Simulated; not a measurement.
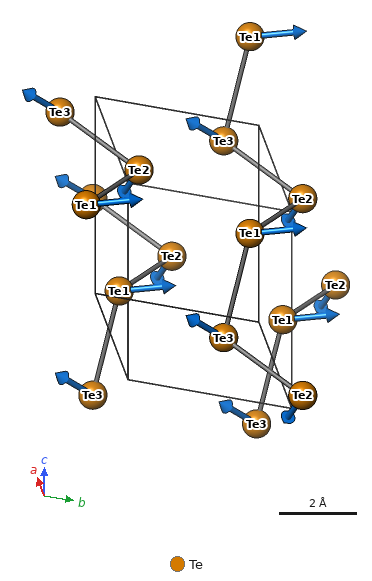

Normal modes of solid Te, at the zone centre. The optical levels lie at 81 (×2), 84, 108, 129 (×2) cm⁻¹. One mode is drawn. The blue arrows are the displacements of the atoms (eigenvector over the root of the mass), of arbitrary overall length and sign. The picture is a ball-and-stick view of the cell of the calculation, seen from a free direction.

Level of theory: DFT PBE, scalar-relativistic, plane waves, PAW. Settings: plane-wave cutoff 420 eV; k-point mesh 12 × 12 × 6; occupations gaussian; smearing width 0.01 eV; no spin polarisation.

Frequencies are those without the non-analytic (LO–TO) term.

**Which of these frequencies is the drawn mode's?**

The level at 84 cm⁻¹. This is the A₂ mode, optical level 2 of 4, counted from below, infrared-active by symmetry. Atoms of one kind move against one another, with no net shift of their sublattice; the Te–Te bond lengths don't change to first order, so for these it is a bending, tilting or sliding motion.

Run time: the PBE phonon run behind this took 4 min of wall time on one thread of Intel Xeon Platinum 8375C (Ice Lake), with a peak memory of 2.1 GiB. Command: `dft run input.yaml --threads 1 --pin off --max-ram 3072MiB --backend cpu --events-out ev --progress --plain --runs-dir out`. The host was shared, and the program was a development build.
